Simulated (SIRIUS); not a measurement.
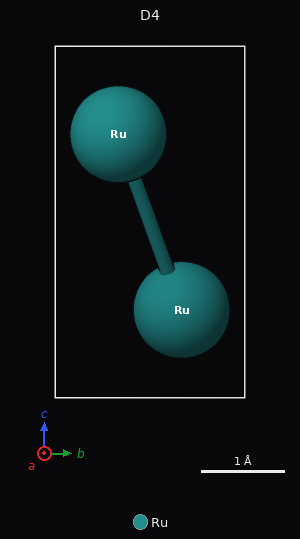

Solid Ru (set up in P6_3/mmc), relaxed (cell and atoms) with several dispersion corrections. The picture shows the result with D4. A ball-and-stick model of the cell of the calculation, seen along the a axis.

Computed with SIRIUS 7.12.0: PBEsol, dojo-sr-pbe-0.4.1-standard. (plane-wave cutoff 1152 eV; k-point mesh 5 × 5 × 3; occupations fermi-dirac; smearing width 0.05 eV; optimiser BFGS; no spin polarisation)

```csv
dispersion correction,volume (Å³/atom),a (Å),c (Å)
D4,13.174,2.667,4.276
D3(BJ),?,?,?
none,13.304,2.676,4.290
D3,13.047,2.658,4.264
```

**Estimate the missing row from the others, and compare with the calculation.**

With D3(BJ) the volume is the smallest of the series, below D3 (13.047). The calculation gives 13.025 Å³/atom (a = 2.657 Å, c = 4.261 Å). In order of volume: D3(BJ) < D3 < D4 < none; the spread is 2.1 %.

Whether another phase lies lower wasn't checked.

Limits of the set-up: the k-point mesh may be coarse for a cell with partly filled bands.

Wall time of the runs with 2 atoms in the input: PBEsol+D3(BJ) cell relaxation, 13 s; PBEsol+D3 cell relaxation, 13 s; PBEsol cell relaxation, 13 s; PBEsol+D4 cell relaxation, 16 s. They ran on 4 threads of AMD EPYC 9R45 (Zen 5). Each time covers all that its run computed. The hosts were shared, so the times are rough.
